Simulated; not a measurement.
Given this structure:

```
CELL_PARAMETERS angstrom
5.04230 0.00000 0.00000
0.00000 5.04230 0.00000
0.00000 0.00000 2.73091
ATOMIC_POSITIONS crystal
W 0.00000 0.00000 0.00000
W 0.50000 0.50000 0.50000
O 0.78098 0.78098 0.50000
O 0.71902 0.28098 0.00000
O 0.21902 0.21902 0.50000
O 0.28098 0.71902 0.00000
```

**Describe what this structure looks like.**

Formula: WO2. The structure has P4_2/mnm (No. 136) symmetry and a primitive tetragonal lattice. With Z = 2, the cell contains 2 W, 4 O. About every W there are six O and two W (2.00 to 2.07 Å to O, 2.73 Å to W). O bonds to three W at 2.00 to 2.07 Å. The bonds build a three-dimensional framework.

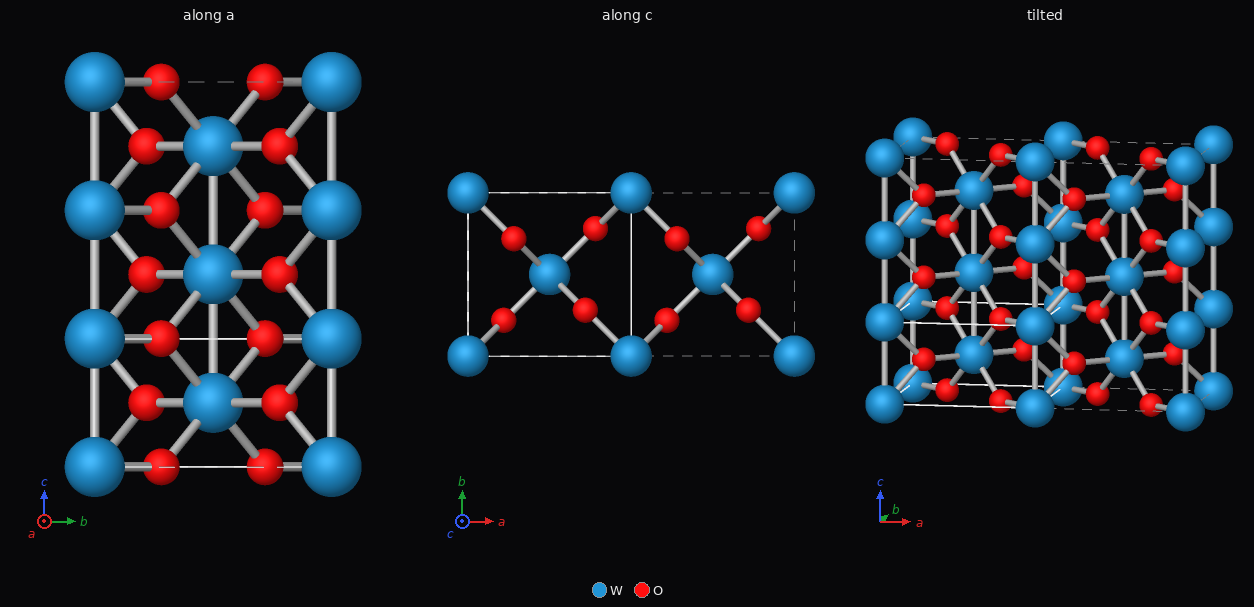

The image is a ball-and-stick drawing of a crystal, viewed along the a axis, along the c axis and slightly off an axis. Solid lines give the conventional unit cell, repeated here 2×1×3 times. Colours: tungsten blue, oxygen red.

Origin of the cell: a structure listed in the Materials Project. It was relaxed at fixed volume with DFT PBE, scalar-relativistic, plane waves, PAW.

At this level of theory the cell isn't at rest (stretched, at -8 GPa), so its distances can differ from those at equilibrium, the more so the softer the solid.

Run time: the PBE fixed-volume relaxation behind this (6 atoms in its input) needed 3.2 min of wall time on one thread of AMD EPYC (Zen 3), with a peak memory of 0.77 GiB. Command: `dft run input.yaml --threads 1 --pin off --max-ram 2560MiB --backend cpu --events-out ev --progress --plain --runs-dir out`. The host was shared, and the program was a development build.
